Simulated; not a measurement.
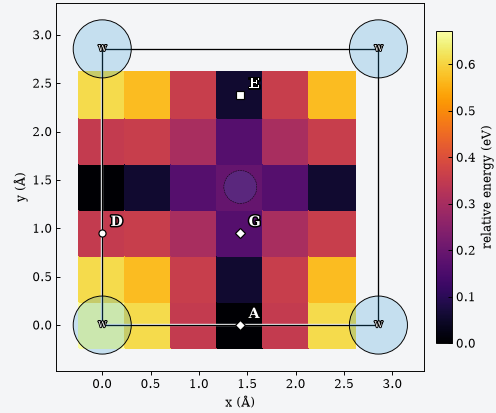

H on a W(100) slab cut from the Fm-3m phase, its upper half relaxed before the scan (12 atoms of substrate and one adsorbate in a 2 × 2 cell). H is moved over the surface cell; relaxed at each place: the height of the adsorbate's atoms; substrate rigid; the origin of the map has the adsorbate above W9. Places are given modulo a cell vector. The map is drawn in real space over the plane of the surface. The grid has 6 × 6 points; 10 points were computed and 26 follow by symmetry. Places are given in fractions of the 1 × 1 surface cell. Energies are in eV, from the lowest grid point. Theory: DFT PBE, scalar-relativistic, plane waves, PAW. Settings: cutoff 420 eV, k-mesh 5×5×1, gaussian smearing 0.1 eV, no spin polarisation.

Drawn: one coloured cell a grid point, labelled circles for the atoms of the top layer and small ones for the second layer, the outline of one cell of the plane, lettered points.

### Is D the lowest point of the computed grid?

No. D lies 0.35 eV above the lowest grid point, which is at a bridge site between two W atoms, (0/6, 3/6) of the cell vectors.

### What kind of point is each of A, D: minimum, saddle, maximum or slope?

A: minimum; D: on a slope. (In these two coordinates alone; a stationary point may lie a little off the grid point.)

### Rank the lettered points by energy, lowest first.

A (0.00 eV), E (0.06 eV), G (0.17 eV), D (0.35 eV).

PAW datasets: the set soft_1.

The run behind this (13 atoms in its input) took 14 min on 4 threads of Arm Neoverse N1. The command was `dft run input.yaml --threads 4 --pin off --max-ram 12288MiB --backend cpu --events-out ev --progress --plain --runs-dir out`. The host was shared with other jobs. The program was a development build.
